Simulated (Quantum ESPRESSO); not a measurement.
# Projected density-of-states run of NaTiO2 (part 2 of 3)

Continued. System: NaTiO2 (4 atoms in the cell). Method: Kohn-Sham DFT of a periodic cell, PBEsol, DFT+U, GBRV 1.5 PBEsol, no spin polarisation (Quantum ESPRESSO 7.5); cutoff 612.26 eV, 8×8×8 k-mesh, fermi-dirac of 0.05 eV. The structure derives from a Materials Project entry.

Geometry of the input (Å; fractional positions):
```
1.5066  0.8698  5.3990
-1.5066  0.8698  5.3990
0.0000  -1.7397  5.3990
Ti 0.5000  0.5000  0.5000
Na 0.0000  0.0000  0.0000
O  0.2362  0.2362  0.2362
O  0.7638  0.7638  0.7638
```

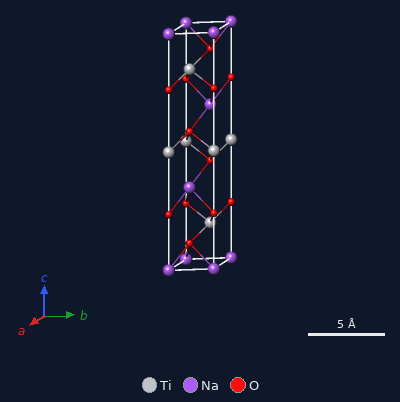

Figure 1. The structure (ball-and-stick view of the cell 3 times as large as that of the calculation, set on its symmetry axes, seen slightly off an axis). An atom can appear more than once, as a periodic image.

The program's output, continued:
```
     total energy              =    -278.83493671 Ry
     estimated scf accuracy    <       0.00000091 Ry

     iteration # 12     ecut=    45.00 Ry     beta= 0.30
     Davidson diagonalization with overlap
     ethr =  2.76E-09,  avg # of iterations =  2.0

     negative rho (up, down):  7.963E-04 0.000E+00

     total energy              =    -278.83495607 Ry
     estimated scf accuracy    <       0.00000019 Ry

     iteration # 13     ecut=    45.00 Ry     beta= 0.30
     Davidson diagonalization with overlap
     ethr =  5.75E-10,  avg # of iterations =  2.0

     negative rho (up, down):  7.958E-04 0.000E+00

     total energy              =    -278.83495528 Ry
     estimated scf accuracy    <       0.00000007 Ry

     iteration # 14     ecut=    45.00 Ry     beta= 0.30
     Davidson diagonalization with overlap
     ethr =  2.04E-10,  avg # of iterations =  2.0

     negative rho (up, down):  7.958E-04 0.000E+00

     total energy              =    -278.83495665 Ry
     estimated scf accuracy    <          2.3E-09 Ry

     iteration # 15     ecut=    45.00 Ry     beta= 0.30
     Davidson diagonalization with overlap
     ethr =  6.91E-12,  avg # of iterations =  2.0

     negative rho (up, down):  7.958E-04 0.000E+00

     End of self-consistent calculation

     =================== HUBBARD OCCUPATIONS ===================
     ------------------------ ATOM    1 ------------------------
     Tr[ns(  1)] =   2.10604
     eigenvalues:
       0.174  0.183  0.183  0.257  0.257
     eigenvectors (columns):
       1.000 -0.000  0.000 -0.000  0.000
       0.000  0.215 -0.481 -0.817 -0.234
      -0.000  0.481  0.215 -0.234  0.817
      -0.000 -0.776 -0.347 -0.145  0.507
      -0.000 -0.347  0.776 -0.507 -0.145
     occupation matrix ns (before diag.):
       0.174  0.000  0.000  0.000  0.000
       0.000  0.236  0.000 -0.000  0.033
       0.000  0.000  0.236  0.033  0.000
       0.000 -0.000  0.033  0.203 -0.000
       0.000  0.033  0.000 -0.000  0.203

     Number of occupied Hubbard levels =    2.1060

          k = 0.0000 0.0000 0.0000 (  1443 PWs)   bands (ev):

   -47.6017 -40.4370 -23.9545 -23.7335 -23.7335 -12.6254 -12.4580 -12.4580
    -8.6997  -7.3452   4.1483   6.1409   6.1409   7.5912   8.0337   8.0337
    12.3730  12.3730  13.3075  13.6223  15.3556  15.3556  17.3943  19.5364
    25.4482  27.1934  27.1934

          k = 0.0000-0.2028 0.0327 (  1453 PWs)   bands (ev):

   -47.5931 -40.4336 -23.9378 -23.8044 -23.7476 -12.6102 -12.5011 -12.4656
    -8.5240  -7.3778   4.3972   5.8062   6.2021   7.2892   7.7583   7.8270
    12.3344  12.6174  13.3788  14.1938  15.1716  15.3633  18.1930  19.7026
    24.4901  25.7467  27.7142

          k = 0.0000-0.4056 0.0653 (  1458 PWs)   bands (ev):

   -47.5720 -40.4252 -23.9746 -23.8956 -23.7818 -12.6027 -12.5704 -12.4839
    -8.1104  -7.4401   4.9234   5.4332   5.9571   6.3111   7.4450   7.6736
    12.1702  13.1159  13.5913  14.5456  15.4255  16.1889  19.0492  20.3350
    23.0829  24.0944  27.1784

          k = 0.0000-0.6084 0.0980 (  1467 PWs)   bands (ev):

   -47.5500 -40.4168 -24.1390 -23.8554 -23.8159 -12.6964 -12.5326 -12.5022
    -7.7444  -7.4417   4.6263   5.2702   5.8780   6.3246   7.1403   7.2251
    11.9717  13.5400  13.8422  15.0136  15.5408  17.6775  18.8261  20.3831
    22.6110  23.6898  25.4686

          k = 0.0000 0.8112-0.1307 (  1470 PWs)   bands (ev):

   -47.5403 -40.4134 -24.2064 -23.8386 -23.8301 -12.7345 -12.5164 -12.5097
    -7.6556  -7.3746   4.2603   5.3357   6.1105   6.2914   6.7968   7.1848
    11.8849  13.7058  13.9362  15.4131  15.6011  18.5413  18.8644  19.2246
    23.1987  23.9023  24.2186

          k =-0.1756-0.1014 0.0653 (  1447 PWs)   bands (ev):

   -47.5931 -40.4336 -23.9377 -23.8044 -23.7476 -12.6114 -12.5009 -12.4656
    -8.5130  -7.3895   4.4271   5.8003   6.2081   7.2571   7.7469   7.8191
    12.3307  12.6132  13.3803  14.3249  15.0776  15.3696  18.1953  19.6865
    24.3449  25.8280  27.2382

          k =-0.1756-0.3042 0.0980 (  1460 PWs)   bands (ev):

   -47.5783 -40.4276 -23.9161 -23.9095 -23.7793 -12.5856 -12.5668 -12.4829
    -8.2114  -7.4441   4.8463   5.4824   6.1068   6.5526   7.3799   7.7443
    12.4406  12.7463  13.5545  14.6506  15.1571  15.8927  19.0031  20.1324
    23.2924  24.5797  26.9816

          k =-0.1756-0.5070 0.1307 (  1464 PWs)   bands (ev):

   -47.5567 -40.4192 -24.0649 -23.8705 -23.8293 -12.6526 -12.5474 -12.5102
    -7.8202  -7.4738   4.9902   5.2327   5.8218   6.3129   6.9592   7.4334
    12.3495  13.0869  13.8354  14.7616  15.3667  17.2661  19.2915  20.6335
    22.8399  23.5089  25.7389

          k =-0.1756 0.9126-0.0980 (  1465 PWs)   bands (ev):

   -47.5409 -40.4133 -24.1671 -23.8700 -23.8386 -12.7107 -12.5336 -12.5163
    -7.6251  -7.4037   4.5164   5.1934   6.1066   6.3255   6.7868   6.9433
    12.2051  13.5040  13.8486  15.2849  15.4780  18.4126  19.2395  19.8238
    23.2224  23.5465  24.2222

          k =-0.1756 0.7098-0.0653 (  1469 PWs)   bands (ev):

   -47.5409 -40.4133 -24.1671 -23.8700 -23.8386 -12.7108 -12.5337 -12.5160
    -7.6147  -7.4148   4.5059   5.2572   6.0927   6.2974   6.7924   6.9106
    12.2201  13.5168  13.8507  15.2796  15.5362  18.3177  19.0069  20.1721
    22.8487  23.5373  24.4942

          k =-0.1756 0.5070-0.0327 (  1459 PWs)   bands (ev):

   -47.5568 -40.4192 -24.0648 -23.8706 -23.8293 -12.6531 -12.5464 -12.5101
    -7.8163  -7.4788   5.0665   5.3174   5.6323   6.3299   6.9572   7.4194
    12.3812  13.0962  13.8358  14.9006  15.3901  16.9512  19.5124  20.5659
    22.7258  23.4239  25.7846

          k =-0.1756 0.3042 0.0000 (  1454 PWs)   bands (ev):

   -47.5783 -40.4276 -23.9161 -23.9095 -23.7793 -12.5836 -12.5674 -12.4829
    -8.2288  -7.4260   4.8254   5.4942   6.0916   6.5437   7.3873   7.7775
    12.4561  12.7528  13.5520  14.7755  15.0667  15.7550  19.1758  20.0139
    23.3978  24.5084  26.9313

          k =-0.3512-0.2028 0.1307 (  1456 PWs)   bands (ev):

   -47.5720 -40.4251 -23.9746 -23.8956 -23.7818 -12.6041 -12.5702 -12.4839
    -8.0634  -7.4906   5.0593   5.2740   6.0225   6.3293   7.4219   7.6252
    12.1336  13.1076  13.5397  15.0228  15.4423  15.6846  19.4183  20.2064
    22.5965  24.1039  27.3668

          k =-0.3512-0.4056 0.1634 (  1455 PWs)   bands (ev):

   -47.5567 -40.4191 -24.0650 -23.8706 -23.8293 -12.6520 -12.5474 -12.5102
    -7.7769  -7.5198   4.9265   5.2100   5.9143   6.3775   6.9165   7.4336
    12.3060  13.0458  13.8170  15.1024  15.2576  16.8511  19.9246  20.3701
    22.2970  23.5983  26.0952

          k =-0.3512 1.0139-0.0653 (  1472 PWs)   bands (ev):

   -47.5414 -40.4132 -24.1126 -23.9252 -23.8387 -12.6770 -12.5665 -12.5162
    -7.5238  -7.5054   4.8191   5.1152   6.0509   6.2471   6.4823   7.0985
    12.8190  12.8714  13.8246  15.1568  15.4767  18.0190  19.9436  20.5830
    22.1738  23.4947  24.9131

          k =-0.3512 0.8112-0.0327 (  1486 PWs)   bands (ev):

   -47.5351 -40.4108 -24.1133 -23.9807 -23.8281 -12.6768 -12.5978 -12.5060
    -7.5027  -7.4128   4.8682   5.1104   5.7621   6.4151   6.5402   6.6923
    12.8178  13.3944  13.4663  15.3277  15.5161  18.8538  19.2597  20.9656
    22.4003  23.0719  24.2244

          k =-0.3512 0.6084 0.0000 (  1460 PWs)   bands (ev):

   -47.5414 -40.4133 -24.1125 -23.9252 -23.8387 -12.6777 -12.5668 -12.5159
    -7.5250  -7.5042   4.8174   5.2721   6.0220   6.1380   6.4996   6.9987
    12.8936  12.9315  13.8163  15.0693  15.5913  18.0540  19.4753  20.9671
    22.7611  22.9574  24.8578

          k =-0.5269-0.3042 0.1960 (  1451 PWs)   bands (ev):

   -47.5499 -40.4166 -24.1392 -23.8556 -23.8159 -12.6940 -12.5328 -12.5020
    -7.7269  -7.4620   4.4098   5.2379   6.1957   6.3373   7.2006   7.2075
    11.8174  13.5357  13.7906  15.3818  15.5612  16.6460  19.8574  20.3891
    21.9549  23.4061  26.4096

          k =-0.5269 1.1153-0.0327 (  1455 PWs)   bands (ev):

   -47.5409 -40.4130 -24.1673 -23.8700 -23.8388 -12.7082 -12.5335 -12.5156
    -7.6578  -7.3725   4.2764   5.2479   6.2168   6.4155   6.7639   7.0993
    12.0232  13.4797  13.8576  15.3848  15.5695  17.4075  19.6661  20.8166
    21.8585  23.3268  25.8814

          k =-0.5269 0.9126 0.0000 (  1466 PWs)   bands (ev):

   -47.5351 -40.4107 -24.1134 -23.9806 -23.8282 -12.6757 -12.5980 -12.5057
    -7.5206  -7.3958   4.6965   5.2155   5.7977   6.2710   6.5613   6.9162
    12.6854  13.3830  13.4979  15.3677  15.5373  18.3772  19.6295  21.4445
    21.7396  22.9298  24.6895

          k = 0.7025 0.4056-0.2614 (  1456 PWs)   bands (ev):

   -47.5404 -40.4130 -24.2067 -23.8389 -23.8301 -12.7308 -12.5153 -12.5095
    -7.7271  -7.3028   3.9828   5.2788   6.2929   6.4199   7.0575   7.1795
    11.6308  13.7052  13.9417  15.6189  15.6212  16.9097  19.4378  20.8648
    21.5849  23.6161  25.8937

          k = 0.0000 0.0000 0.0980 (  1438 PWs)   bands (ev):

   -47.6018 -40.4371 -23.9544 -23.7335 -23.7335 -12.6293 -12.4580 -12.4580
    -8.6697  -7.3766   4.2334   6.1471   6.1471   7.4298   8.0231   8.0231
    12.3747  12.3747  13.3508  13.7728  15.3626  15.3626  17.3219  19.4145
    25.4178  26.9910  26.9910

          k = 0.0000-0.2028 0.1307 (  1446 PWs)   bands (ev):

   -47.5932 -40.4336 -23.9377 -23.8044 -23.7476 -12.6150 -12.5008 -12.4656
    -8.4852  -7.4180   4.5023   5.7777   6.2076   7.2692   7.6349   7.8171
    12.3259  12.6222  13.4065  14.2063  15.3691  15.3965  17.9799  19.6594
    24.4701  25.7745  27.3418

          k = 0.0000-0.4056 0.1634 (  1448 PWs)   bands (ev):

   -47.5721 -40.4252 -23.9746 -23.8955 -23.7818 -12.6015 -12.5736 -12.4839
    -8.0928  -7.4571   4.8503   5.4658   6.0510   6.3128   7.4422   7.6370
    12.1312  13.1177  13.6073  14.2996  15.4284  16.6890  18.6031  20.5873
    23.0451  24.3335  26.9182

          k = 0.0000 1.0139-0.0653 (  1466 PWs)   bands (ev):

   -47.5499 -40.4168 -24.1391 -23.8554 -23.8159 -12.6956 -12.5334 -12.5021
    -7.7641  -7.4202   4.5552   5.1916   6.0384   6.3225   7.1808   7.2275
    11.9166  13.5394  13.8255  14.8834  15.5424  17.9402  18.7344  20.3072
    22.9958  23.8125  24.9302

          k = 0.0000 0.8112-0.0327 (  1456 PWs)   bands (ev):

   -47.5403 -40.4133 -24.2065 -23.8387 -23.8301 -12.7339 -12.5163 -12.5097
    -7.6682  -7.3620   4.2132   5.3278   6.1628   6.2916   6.8327   7.1840
    11.8487  13.7058  13.9371  15.4294  15.6040  18.0673  19.0961  19.5396
    22.8318  23.8513  24.6054

          k = 0.0000 0.6084 0.0000 (  1471 PWs)   bands (ev):

   -47.5500 -40.4168 -24.1390 -23.8555 -23.8159 -12.6963 -12.5321 -12.5021
    -7.7231  -7.4651   4.5986   5.3515   5.8305   6.3299   7.1363   7.2182
    11.9637  13.5391  13.8393  15.2119  15.5456  17.1782  19.1288  20.5982
    22.0577  23.6264  25.9741

          k = 0.0000 0.4056 0.0327 (  1462 PWs)   bands (ev):

   -47.5720 -40.4251 -23.9746 -23.8956 -23.7818 -12.6037 -12.5691 -12.4839
    -8.0993  -7.4529   5.0116   5.3529   5.9436   6.3179   7.4367   7.6701
    12.1688  13.1118  13.5675  14.8856  15.4313  15.7591  19.4077  20.1254
    22.8982  24.0137  27.3955

          k =-0.1756-0.1014 0.1634 (  1449 PWs)   bands (ev):

   -47.5933 -40.4336 -23.9376 -23.8045 -23.7476 -12.6179 -12.5004 -12.4656
    -8.4562  -7.4489   4.5857   5.7532   6.2223   7.1781   7.6211   7.7979
    12.3220  12.6120  13.3988  14.5228  15.1768  15.3843  17.9703  19.6379
    24.1438  25.9827  27.0124

          k =-0.1756-0.3042 0.1960 (  1452 PWs)   bands (ev):

   -47.5784 -40.4277 -23.9162 -23.9094 -23.7793 -12.5901 -12.5657 -12.4829
    -8.1656  -7.4912   4.9049   5.4384   6.1487   6.5893   7.3614   7.6499
    12.4061  12.7300  13.5645  14.4881  15.2408  16.2588  18.5836  20.4071
    23.0404  24.7823  26.8765

          k =-0.1756 1.1153-0.0327 (  1459 PWs)   bands (ev):

   -47.5567 -40.4192 -24.0650 -23.8706 -23.8293 -12.6516 -12.5488 -12.5102
    -7.8098  -7.4838   4.8616   5.1943   6.0390   6.3081   6.9478   7.4509
    12.2824  13.0575  13.8284  14.6799  15.3449  17.5557  19.0649  20.8118
    22.6547  23.8594  25.3896

          k =-0.1756 0.9126 0.0000 (  1472 PWs)   bands (ev):

   -47.5409 -40.4132 -24.1672 -23.8700 -23.8386 -12.7098 -12.5335 -12.5163
    -7.6442  -7.3842   4.4423   5.1673   6.1457   6.3770   6.7827   7.0160
    12.1361  13.4838  13.8498  15.3146  15.4442  18.1446  19.6090  19.8256
    22.8786  23.7972  24.2514

          k =-0.1756 0.7098 0.0327 (  1467 PWs)   bands (ev):

   -47.5409 -40.4132 -24.1672 -23.8700 -23.8387 -12.7101 -12.5337 -12.5157
    -7.6221  -7.4083   4.4255   5.3003   6.1372   6.2971   6.7958   6.9356
    12.1738  13.5149  13.8548  15.3004  15.5919  17.8783  19.2017  20.5914
    22.2327  23.5293  24.9218

          k =-0.1756 0.5070 0.0653 (  1458 PWs)   bands (ev):

   -47.5567 -40.4192 -24.0649 -23.8706 -23.8293 -12.6528 -12.5464 -12.5102
    -7.7994  -7.4968   5.0296   5.2995   5.6904   6.3517   6.9412   7.4220
    12.3621  13.0800  13.8282  15.0361  15.3618  16.7783  19.7764  20.4444
    22.4694  23.4961  25.9150

          k =-0.3512-0.2028 0.2287 (  1457 PWs)   bands (ev):

   -47.5720 -40.4252 -23.9747 -23.8956 -23.7818 -12.6037 -12.5731 -12.4839
    -8.0188  -7.5361   5.0187   5.2537   6.1740   6.3388   7.4091   7.5453
    12.0854  13.1059  13.5256  14.7702  15.4521  16.1240  19.0038  20.6957
    22.2468  24.3678  26.9710

          k =-0.3512 1.2167 0.0000 (  1450 PWs)   bands (ev):

   -47.5567 -40.4191 -24.0650 -23.8707 -23.8293 -12.6510 -12.5489 -12.5103
    -7.7625  -7.5338   4.8210   5.1639   6.1008   6.4047   6.8974   7.4411
    12.2431  13.0139  13.8097  14.9663  15.2665  17.1069  19.5723  20.7600
    22.1866  23.8012  25.6819

          k =-0.3512 1.0139 0.0327 (  1473 PWs)   bands (ev):

   -47.5414 -40.4131 -24.1126 -23.9252 -23.8387 -12.6765 -12.5663 -12.5165
    -7.5228  -7.5065   4.8391   5.0028   6.0634   6.3090   6.4806   7.1656
    12.7762  12.8182  13.8298  15.2349  15.3872  18.0257  20.2047  20.3848
    22.0118  23.7824  24.6144

          k =-0.3512 0.8112 0.0653 (  1473 PWs)   bands (ev):

   -47.5351 -40.4107 -24.1133 -23.9807 -23.8282 -12.6764 -12.5979 -12.5059
    -7.5108  -7.4051   4.7863   5.1596   5.7846   6.3319   6.5592   6.7953
    12.7627  13.3823  13.4874  15.3345  15.5350  18.6160  19.4249  21.1744
    22.1111  23.1169  24.2376

          k =-0.3512 0.6084 0.0980 (  1470 PWs)   bands (ev):

   -47.5414 -40.4132 -24.1125 -23.9252 -23.8387 -12.6775 -12.5667 -12.5160
    -7.5246  -7.5045   4.8163   5.2236   6.0357   6.1684   6.4941   7.0286
    12.8695  12.9163  13.8189  15.0936  15.5578  18.0361  19.6180  20.8527
    22.4621  23.2168  24.8933

          k = 0.8781 0.5070-0.2287 (  1457 PWs)   bands (ev):

   -47.5499 -40.4165 -24.1392 -23.8556 -23.8159 -12.6932 -12.5335 -12.5020
    -7.7490  -7.4381   4.3558   5.1814   6.3255   6.3350   7.2100   7.2346
    11.7592  13.5352  13.7731  15.1876  15.5629  16.8759  19.7342  20.4142
    22.3204  23.4241  25.8526

          k = 0.8781 0.3042-0.1960 (  1458 PWs)   bands (ev):

   -47.5409 -40.4130 -24.1673 -23.8700 -23.8387 -12.7081 -12.5335 -12.5159
    -7.6651  -7.3644   4.2790   5.2065   6.2078   6.4506   6.7613   7.1320
    12.0060  13.4666  13.8557  15.4048  15.4861  17.5205  19.6964  20.5954
    22.1536  23.3532  25.3816

          k = 0.8781 0.1014-0.1634 (  1470 PWs)   bands (ev):
```

Cost: the Quantum ESPRESSO run behind this (4 atoms in its input) took 2.9 min (wall time) on 2 MPI ranks of Arm Neoverse V2. The host was shared with other jobs.
